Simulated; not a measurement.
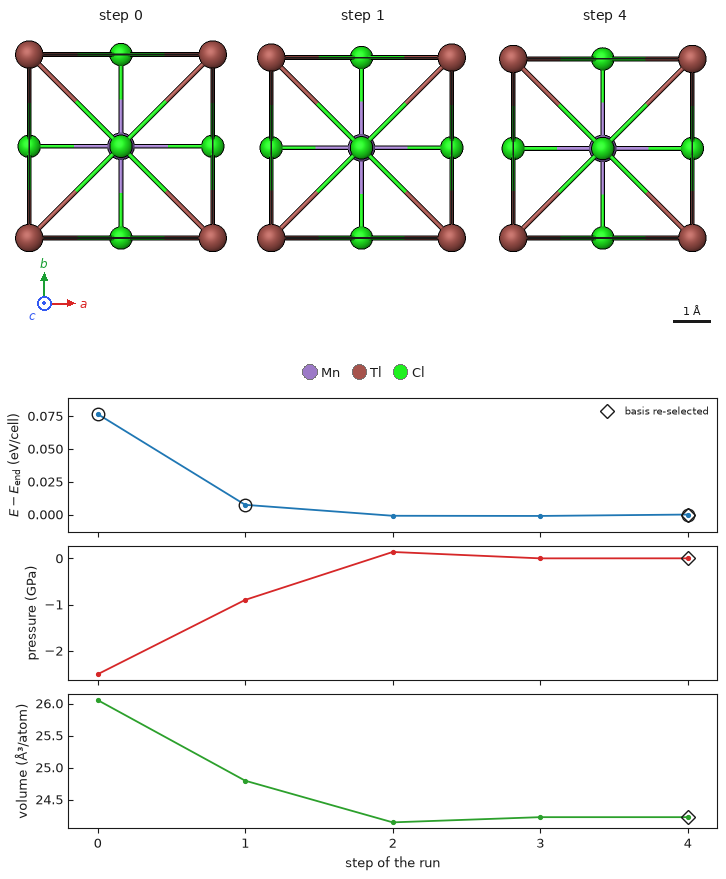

Frames of a relaxation of a crystal of MnTlCl3 (set up in Pm-3m), marked on the history of the run. A ball-and-stick model of the cell of the calculation, seen along the c axis.

Computed with DFT PBEsol, scalar-relativistic, plane waves, PAW.

The input:
```yaml
crystal:
  lattice:
    - [5.069273, 0.0, 0.0]
    - [0.0, 5.069273, 0.0]
    - [0.0, 0.0, 5.069273]
  atoms:
    - { symbol: Mn, position: [0.5, 0.5, 0.5], spin: 4.81 }
    - { symbol: Tl, position: [0.0, 0.0, 0.0] }
    - { symbol: Cl, position: [0.0, 0.5, 0.5] }
    - { symbol: Cl, position: [0.5, 0.5, 0.0] }
    - { symbol: Cl, position: [0.5, 0.0, 0.5] }
basis:
  ecutwfc: 420
kpoints:
  mp_grid: { grid: [6, 6, 6] }
hamiltonian:
  xc: pbesol
scf:
  occupations: { method: gaussian, width: 0.02 }
output:
  forces: true
  stress: true
  eigenvalues: true
  populations: true
magnetization:
  spin_polarized: true
relax:
  adjacent_minimum: "off"
  f_tol: 0.005
  max_steps: 80
  cell: { stress_tol: 0.05 }
```

Command:
```bash
dft run input.yaml --threads 1 --pin off --max-ram 2560MiB --backend cpu --events-out ev --progress --plain --runs-dir out
```

> What happens along the run?

No atom moves by more than 0.005 Å relative to the cell. The drawn cell changes as follows: a = b = c 5.069 → 4.948 Å (−2.4 %); the volume changes by −7.0 %. Some distances before and after: Tl2–Cl3 3.585 → 3.499 Å, Mn1–Cl3 2.535 → 2.474 Å. The space group stays Pm-3m (No. 221). The energy falls by 76.5 meV per cell of the calculation in 3 accepted moves (4 points after the start). All forces vanish by symmetry, so only the cell relaxes. Pressure: −2.51 GPa at the start and 0.00 GPa at the end. At 1 point the geometry stayed and the basis and grid were re-selected for the new cell (energy shift of 1.1 meV per cell of the calculation at most each time). The run took 66 s on 1 thread of Arm Neoverse V1, on a shared host, peak memory 0.49 GiB. From step 0 to 1: volume −4.8 %, energy −69.1 meV per cell of the calculation. From step 1 to 4: volume −2.3 %, energy −7.4 meV per cell of the calculation.
